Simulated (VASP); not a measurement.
System: InAs, space group F-43m (No. 216).

Structure:
```xyz
2
Lattice="0.0000 3.0948 3.0948 3.0948 0.0000 3.0948 3.0948 3.0948 0.0000" Properties=species:S:1:pos:R:3 pbc="T T T"
In    0.0000    0.0000    0.0000
As    1.5474    1.5474    1.5474
```

Calculation (VASP 6.6.1): plane-wave DFT, no spin polarisation; elastic constants in Voigt order on the axes of the given cell. Level: PBE.

```tsv
setting	value
k mesh	10×10×10
occupations	Gaussian
smearing width	0.03 eV
potentials	VASP PAW PBE potentials, recommended
wave cutoff	600 eV
read at	relaxed cell
```

The cell shown is the relaxed one, at which the result was read.

What does the calculation give for the stiffness matrix in Voigt order?

All six eigenvalues of the matrix are positive (the least is 32.5 GPa), so the crystal is mechanically stable. Over all directions E runs from 44 to 80 GPa, a ratio of 1.81. E is 44 GPa along x, y and z alike, and 80 GPa along the body diagonal x + y + z. The Hill averages are K = 49 GPa and G = 25 GPa; K/G = 1.98.

Stiffness matrix C (GPa), Voigt order:
```csv
,xx,yy,zz,yz,xz,xy
xx,70.3,37.7,37.7,0.0,0.0,0.0
yy,37.7,70.3,37.7,0.0,0.0,0.0
zz,37.7,37.7,70.3,0.0,0.0,0.0
yz,0.0,0.0,0.0,32.5,0.0,0.0
xz,0.0,0.0,0.0,0.0,32.5,0.0
xy,0.0,0.0,0.0,0.0,0.0,32.5
```

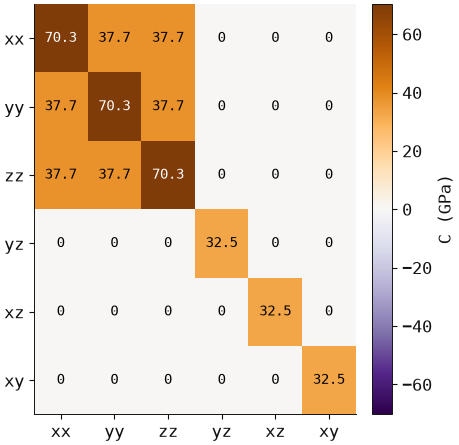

Timing: the PBE elastic-constant run behind this (2 atoms in its input) took 40 min of wall time on one MPI rank of Intel Xeon Platinum 8175M (Skylake/Cascade Lake). Command: `mpirun -np 1 vasp_std > vasp.out`. The host was shared with other jobs.
